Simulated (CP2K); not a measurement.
**Energy of AgBr along an even scaling of the cell**

System: AgBr (Fm-3m, 2 atoms in the cell).
Method: Kohn-Sham DFT of a periodic cell, PBEsol, GTH-PBE with UZH-TZVP basis, no spin polarisation (CP2K 2026.2).

The 6 runs differ only in the geometry, by an even scaling of the cell at fixed fractional positions. The structure derives from an entry of the Crystallography Open Database.

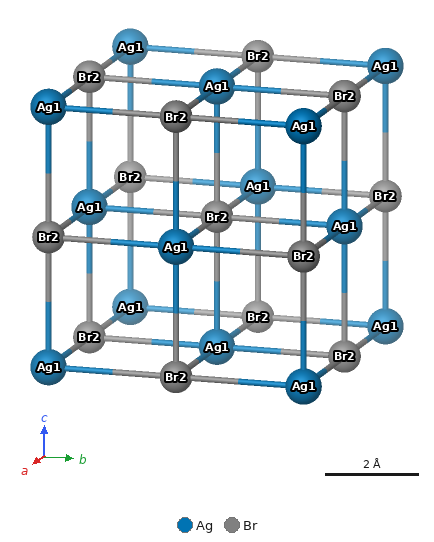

Figure 1. The structure of run 4 (ball-and-stick view of the cell 4 times as large as that of the calculation, set on its symmetry axes, seen slightly off an axis; atoms are numbered from 1 in the order of the input).

## Input of run 4
```
&GLOBAL
  PROJECT agbr_eos
  RUN_TYPE ENERGY_FORCE
  PRINT_LEVEL LOW
&END GLOBAL
&FORCE_EVAL
  METHOD QS
  STRESS_TENSOR ANALYTICAL
  &DFT
    BASIS_SET_FILE_NAME BASIS_MOLOPT_UZH
    POTENTIAL_FILE_NAME POTENTIAL_UZH
    WFN_RESTART_FILE_NAME previous-RESTART.kp
    &MGRID
      CUTOFF 450
      REL_CUTOFF 60
      NGRIDS 4
    &END MGRID
    &QS
      METHOD GPW
      EPS_DEFAULT 1.0E-9
    &END QS
    &KPOINTS
      SCHEME MONKHORST-PACK 8 8 8
      GAMMA_CENTERED T
      SYMMETRY T
      SYMMETRY_BACKEND SPGLIB
    &END KPOINTS
    &SCF
      SCF_GUESS RESTART
      EPS_SCF 1.0E-6
      MAX_SCF 100
      ADDED_MOS 13
      CHOLESKY OFF
      EPS_EIGVAL 1.0E-7
      &DIAGONALIZATION ON
        ALGORITHM STANDARD
      &END DIAGONALIZATION
      &MIXING ON
        METHOD BROYDEN_MIXING
        ALPHA 0.4
        BETA 1.5
        NBUFFER 8
      &END MIXING
      &SMEAR ON
        METHOD FERMI_DIRAC
        ELECTRONIC_TEMPERATURE [K] 1160.452
      &END SMEAR
    &END SCF
    &XC
      &XC_FUNCTIONAL
        &GGA_X_PBE_SOL
        &END GGA_X_PBE_SOL
        &GGA_C_PBE_SOL
        &END GGA_C_PBE_SOL
      &END XC_FUNCTIONAL
    &END XC
    &PRINT
      &KPOINTS ON
      &END KPOINTS
      &MULLIKEN ON
      &END MULLIKEN
      &MO ON
        ENERGIES T
        OCCUPATION_NUMBERS T
        &EACH
          QS_SCF 0
        &END EACH
        ADD_LAST NUMERIC
      &END MO
    &END PRINT
  &END DFT
  &SUBSYS
    &CELL
      ABC 4.0858866676 4.0858866676 4.0858866676
      ALPHA_BETA_GAMMA 60.0000000003 60.0000000003 59.9999999998
      PERIODIC XYZ
    &END CELL
    &COORD
      SCALED
      Ag  0.0000000000 0.0000000000 0.0000000000
      Br  0.5000000000 0.5000000000 0.5000000000
    &END COORD
    &KIND Ag
      BASIS_SET TZVP-MOLOPT-PBE-GTH-q11
      POTENTIAL GTH-PBE-q11
    &END KIND
    &KIND Br
      BASIS_SET TZVP-MOLOPT-PBE-GTH-q7
      POTENTIAL GTH-PBE-q7
    &END KIND
    &PRINT
      &ATOMIC_COORDINATES ON
      &END ATOMIC_COORDINATES
      &CELL ON
      &END CELL
    &END PRINT
  &END SUBSYS
  &PRINT
    &FORCES ON
    &END FORCES
    &STRESS_TENSOR ON
    &END STRESS_TENSOR
  &END PRINT
&END FORCE_EVAL
```

Command:
```bash
OMP_NUM_THREADS=2 cp2k.psmp -i agbr_eos.inp -o agbr_eos.out
```

Lattice vectors (Å) and fractional positions of run 4:
```
   4.085887    0.000000    0.000000
   2.042943    3.538482    0.000000
   2.042943    1.179494    3.336112
Ag  0.000000  0.000000  0.000000
Br  0.500000  0.500000  0.500000
```

Run 2 has the same physical settings and fractional positions; its lattice vectors (Å) are:
```
   4.004147    0.000000    0.000000
   2.002073    3.467693    0.000000
   2.002073    1.155898    3.269372
```

## Results, with one run withheld

| run | volume per atom (Å³) | free energy per atom, from the lowest run given (meV) | pressure (GPa) |
| --- | --- | --- | --- |
| 1 | 22.225 | 5.89 | 2.24 |
| 2 | 22.698 | ? | ? |
| 3 | 23.171 | 0.00 | −0.14 |
| 4 | 24.116 | 6.44 | −1.96 |
| 5 | 24.589 | 13.36 | −2.71 |
| 6 | 25.062 | 22.33 | −3.36 |

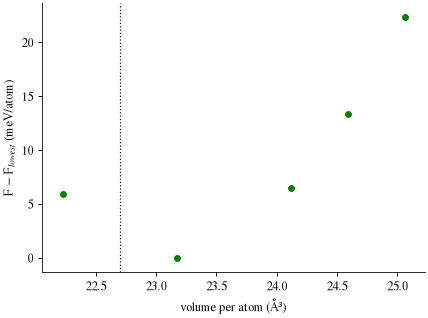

Figure 2. Free energy per atom of the runs given; the dotted line marks run 2.

Estimate the energy of run 2 from the others.

A cubic polynomial in V^(−2/3) (the Birch–Murnaghan form), fitted to the 5 runs given, misses them by under 0.01 meV per atom. With x = V^(−2/3) − 0.12087 Å⁻², it reads F = 3.0837 − 2582.8 x + 5.2787e+05 x² + 3.3608e+06 x³ (meV per atom). At run 2 it gives 1.19 meV per atom, and the run itself gives 1.19. The slope of the fit gives a pressure −dF/dV of 0.97 GPa there, and the run prints 0.97 GPa. The fit has its minimum at 23.108 Å³ per atom, where V d²F/dV² gives 51.7 GPa: the bulk modulus at this level, since symmetry fixes the shape and the positions.

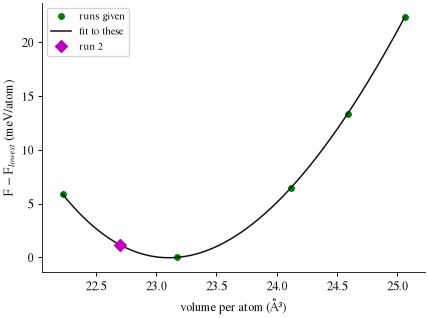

Figure 3. The fit and the withheld run.

## Some lines of the output (run 2)
```
[...]
 CELL| Volume [angstrom^3]:                                            45.395731
 CELL_REF| Volume [angstrom^3]:                                        45.395731
                        Smear method:                                FERMI_DIRAC
  Step     Update method      Time    Convergence         Total energy    Change
  Fermi energy:                                                 0.17600278834235
  Total energy:                                               -50.46138120495687
  Total energy (extrapolated to T->0):                        -50.46135263713025
 MO| E(Fermi):            0.176003 a.u.          4.789279 eV
```

Timing: 6 timed runs behind this (PBEsol single point; inputs of 2 atoms) needed 17 to 26 s of wall time each (median 24 s), on 2 threads of Arm Neoverse V2. The hosts were shared with other jobs.
